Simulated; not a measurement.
**Al6Ru: densities and their changes**

Space group Cmcm; the calculation finds a residual pressure of about 3 GPa at this fixed cell. The cell comes from a database of computed structures, not from a measurement.

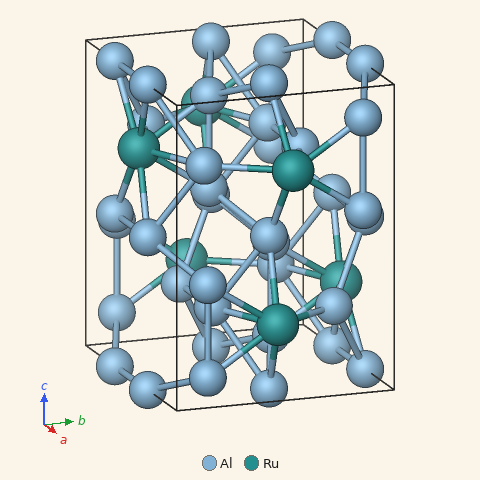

The conventional cell.

```
CELL_PARAMETERS angstrom
7.45954 0.00000 0.00000
0.00000 6.52026 0.00000
0.00000 0.00000 8.91300
ATOMIC_POSITIONS crystal
Al 0.31901 0.00000 0.00000
Al 0.81901 0.50000 0.00000
Al 0.18099 0.50000 0.50000
Al 0.68099 0.00000 0.50000
Al 0.18099 0.50000 0.00000
Al 0.68099 0.00000 0.00000
Al 0.31901 0.00000 0.50000
Al 0.81901 0.50000 0.50000
Al 0.00000 0.14280 0.09841
Al 0.50000 0.64280 0.09841
Al 0.00000 0.85720 0.59841
Al 0.50000 0.35720 0.59841
Al 0.00000 0.14280 0.40159
Al 0.50000 0.64280 0.40159
Al 0.00000 0.85720 0.90159
Al 0.50000 0.35720 0.90159
Al 0.31914 0.29809 0.25000
Al 0.81914 0.79809 0.25000
Al 0.18086 0.20191 0.75000
Al 0.68086 0.70191 0.75000
Al 0.18086 0.79809 0.25000
Al 0.68086 0.29809 0.25000
Al 0.31914 0.70191 0.75000
Al 0.81914 0.20191 0.75000
Ru 0.00000 0.46497 0.25000
Ru 0.50000 0.96497 0.25000
Ru 0.00000 0.53503 0.75000
Ru 0.50000 0.03503 0.75000
```

Computed with DFT PBE, scalar-relativistic, plane waves, PAW.

Core electrons are frozen (PAW), so the maps are meaningful between the atoms, not at the nuclei.

## 1. Bonding charge

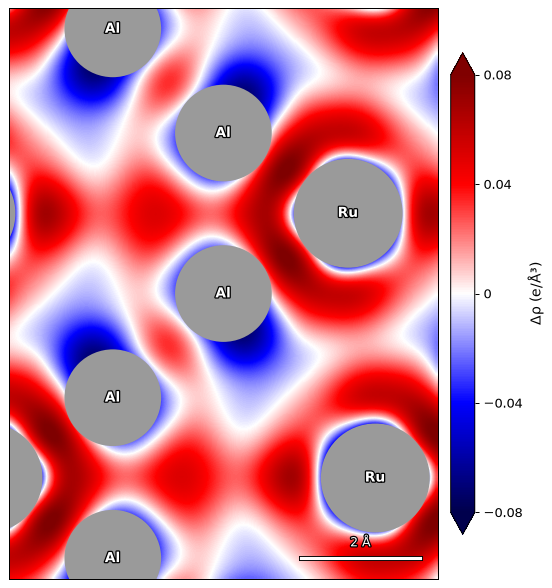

*Bonding charge density, ρ(crystal) − Σ ρ(neutral atoms): a map on the (100) plane of the conventional cell, with grey discs over the atomic cores. Cores are masked to 0.8 Å (Al) and 0.9 Å (Ru).*

Question: Where does charge go when the atoms form this crystal?

Answer: Al–Ru (2.50 Å): Δρ is +0.08 e/Å³ at the midpoint, where it peaks: bond charge of a polar bond. Al–Al (2.56 Å): Δρ is +0.03 e/Å³ at the midpoint. Over the whole cell, outside the masked cores, the largest gain, 0.08 e/Å³, lies 1.2 Å from an aluminium nucleus and 1.3 Å from a ruthenium one, and the largest loss lies at the edge of the masked core of Al. In all about 0.21 e an atom is rearranged against the free atoms. Bader charges: Al +0.56 to +1.10 and Ru −4.82 e. Among metals such charges hang on how the charge between the atoms is shared out.

## 2. One group of states

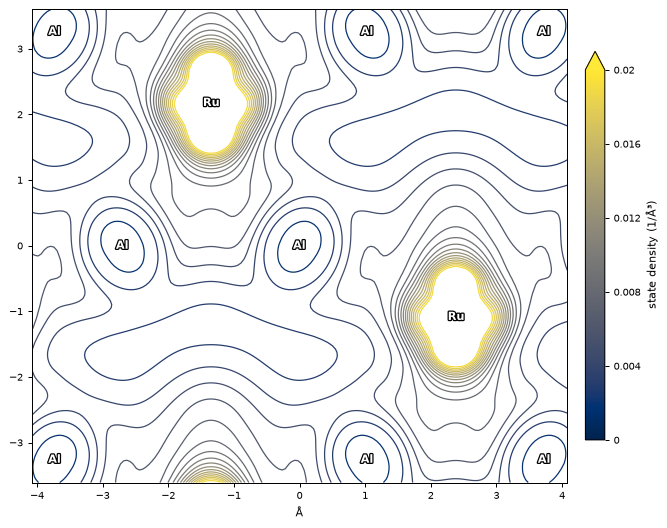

Density of the Kohn–Sham states from −7.5 to −3.7 eV about the Fermi level (the middle third of the occupied valence band), scaled to one electron a cell: a map on the (001) plane of the conventional cell.

Question: Which atoms and orbitals make up these states?

Answer: Löwdin projections on the PAW files' atomic orbitals give Al 3p (50 %), Ru 4d (25 %) and Al 3s (25 %). At the bottom of an sp band the diffuse p orbitals of such a set take a share of s-like charge between the atoms, so the p share there is overstated.
In space (atomic cells sized by Bader volumes) the density divides as Al about 60 % and Ru about 40 %.

## 3. Change of volume

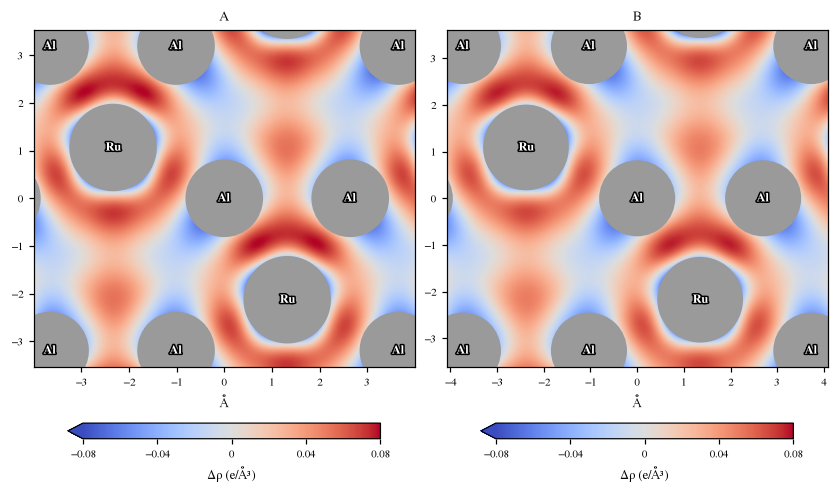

Al6Ru: deformation density on the (001) plane of the conventional cell at two volumes, with the same fractional coordinates and one colour scale. Grey discs cover the cores. Panel A has 94 % of the volume of panel B.

Question: How do bonds, bonding charge and pressure respond to this change of volume?

Answer: From B to A, Al–Ru goes from 2.50 to 2.45 Å, and Δρ at its midpoint from +0.081 to +0.084 e/Å³.
- The pressure is 3 GPa in B and 12 GPa in A.
- The rearranged charge is 0.21 e an atom in B and 0.21 e in A.

## 4. Taking out a sublattice

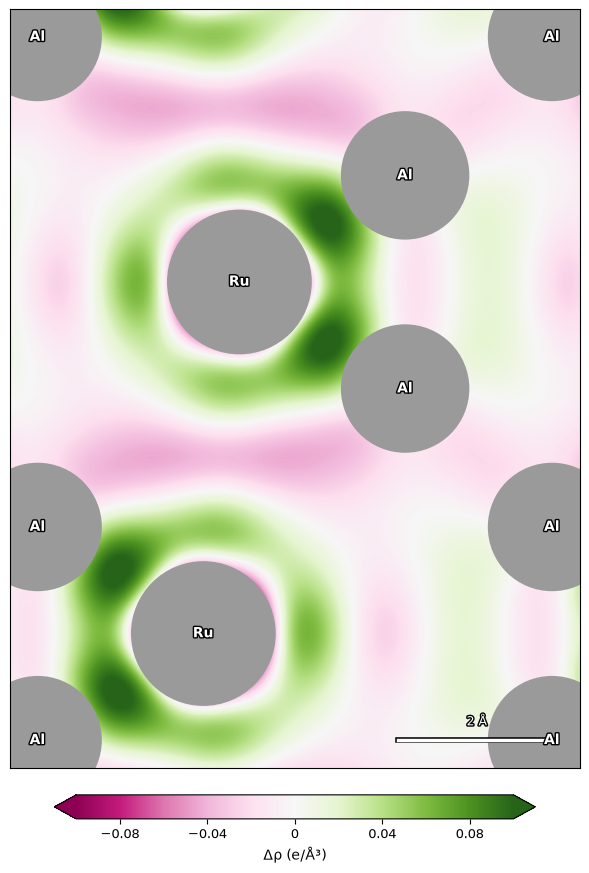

Density of the crystal less the densities of its Al sublattice and of the rest (Ru), each computed alone with the atoms in place (the rest without spin, the Al sublattice without): a map on the (100) plane of the conventional cell, with grey discs over the atomic cores. Cores are masked to 0.8 Å (Al) and 0.9 Å (Ru).

Question: What does the difference density show?

Answer: Over the whole cell, outside the masked cores, the largest gain, 0.11 e/Å³, lies 1.1 Å from an aluminium nucleus and 1.4 Å from a ruthenium one, and the largest loss lies at the edge of the masked cores of Al and Ru. About 0.2 e is rearranged for each Al atom. By Bader's partition Al carries +0.80 e, so it gives electrons to the rest. Among metals such charges hang on how the charge between the atoms is shared out.

Question: How much energy binds the Al sublattice to the rest, with both frozen?

Answer: E(crystal) − E(Al sublattice) − E(rest) is −1.8 eV for each Al atom (negative: bound). The references are the frozen sublattices, not the elements, so this isn't a formation energy. A moment in a sublattice run without spin would make it less negative.

## 5. Putting it together

The two pressures give a mean stiffness −ΔP/Δln V of about 146 GPa over this range, with the atoms held at their fractional positions.

Run times: 5 timed runs behind this (inputs of 2 to 14 atoms) took 11 s to 2.3 min of wall time each (median 57 s), on 4 threads of Intel Xeon Platinum 8259CL (Skylake/Cascade Lake). Launch command: `dft run input.yaml --threads 4 --pin off --max-ram 8192MiB --backend cpu --events-out ev --progress --plain --runs-dir out`. The hosts were shared, and the program was a development build.
